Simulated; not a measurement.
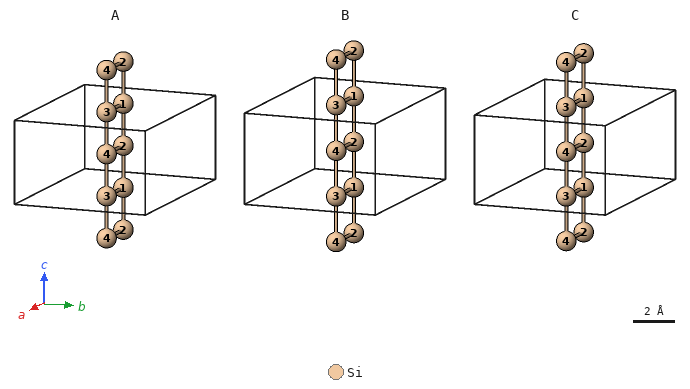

3 geometries from one relaxation of a wire of composition Si, in shuffled order. A ball-and-stick model of the cell of the calculation, with the vacuum cut short, seen slightly off an axis.

Case: ladder chain of atoms.

Theory: DFT PBE, scalar-relativistic, plane waves, PAW. (plane-wave cutoff 420 eV; k-point mesh 1 × 1 × 15; occupations gaussian; smearing width 0.05 eV; collinear spin; cell relaxed at fixed a, b, alpha, beta, gamma; force threshold 0.01 eV/Å; at most 45 steps)

> Put them in the order of the run, from the start to the converged end.

A, C, B. They are steps 0, 2, 8, at +0.659 eV per cell of the calculation, +49.4 meV per cell of the calculation relative to the last. After 6 accepted moves (8 points after the start) the energy has fallen by 0.659 eV per cell of the calculation. The largest force component goes from 0.82 to 0.0089 eV/Å. The line search rejected the trial step at point 5 of the run, counted from 0. At 1 point the geometry stayed and the basis and grid were re-selected for the new cell (energy shift of 3.1 meV per cell of the calculation at most each time). The largest moves relative to the structure's centre, 0.052 Å, are those of Si1, Si2, Si3 and Si4. Along the periodic axis the drawn cell goes c 4.263 → 4.626 Å (+8.5 %). Among the contacts that change: Si1–Si2 2.132 → 2.313 Å, Si1–Si3 2.238 → 2.342 Å. The program noted that the starting moments weren't kept. The run may lie on a higher electronic state than the lowest, so the end point isn't shown to be the ground-state structure. The run took 80 s on 2 threads of Arm Neoverse V1, on a shared host, peak memory 0.64 GiB.

Limits of the set-up: the k-point mesh may be coarse for a cell with partly filled bands.
